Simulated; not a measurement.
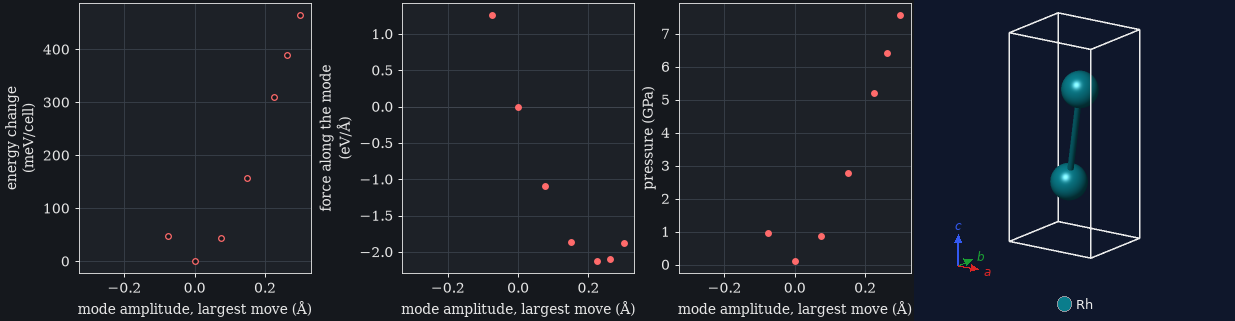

The figure shows the energy change, force along the mode and pressure against mode amplitude for Rh, space group P6_3/mmc (No. 194). The cell is drawn beside the plot.

Structure:
```yaml
crystal:
  lattice:
    - [2.70364, 0.00000, 0.00000]
    - [-1.35182, 2.34142, 0.00000]
    - [0.00000, 0.00000, 4.34862]
  atoms:
    - { symbol: Rh, position: [0.66667, 0.33333, 0.75000] }
    - { symbol: Rh, position: [0.33333, 0.66667, 0.25000] }
```

Displacement pattern for amplitude 1 (x, y, z for each atom, in the order of the cell):
| atom | x | y | z |
| --- | --- | --- | --- |
| Rh1 | −0.71 | −0.71 | 0.00 |
| Rh2 | 0.71 | 0.71 | 0.00 |

Method: a normal mode of the cell frozen into a crystal at growing amplitude, by plane-wave density functional theory with PAW datasets, free energies less that of the undisturbed cell, pressure positive in compression; scalar-relativistic. Level: r2SCAN, no spin polarisation.

- wave cutoff: 500 eV
- k mesh: 24×24×14
- occupations: Gaussian
- smearing width: 0.15 eV
- k shift: (0, 0, 0) (mesh steps)
- start: relaxed

The points at mode amplitude −0.3000 Å, −0.2250 Å and −0.1500 Å are left out of the plot. What values does the calculation give there?

| mode amplitude, largest move (Å) | energy change (meV/cell) | force along the mode (eV/Å) | pressure (GPa) |
| --- | --- | --- | --- |
| −0.3000 | 629.0 | 3.31 | 12.4 |
| −0.2250 | 388.0 | 3.00 | 7.5 |
| −0.1500 | 185.7 | 2.36 | 3.5 |

Cost: 10 of the runs behind this (r2SCAN single point; inputs of 2 atoms) took 30 to 42 s of wall time each (median 31 s), on 1 to 2 threads of Intel Xeon 6975P-C (Granite Rapids) or Intel Xeon Platinum 8259CL (Skylake/Cascade Lake). Launch command of the longest: `dft run input.yaml --threads 2 --pin off --max-ram 5120MiB --backend cpu --events-out ev --progress --plain --runs-dir out`. The hosts were shared, and the program was a development build.
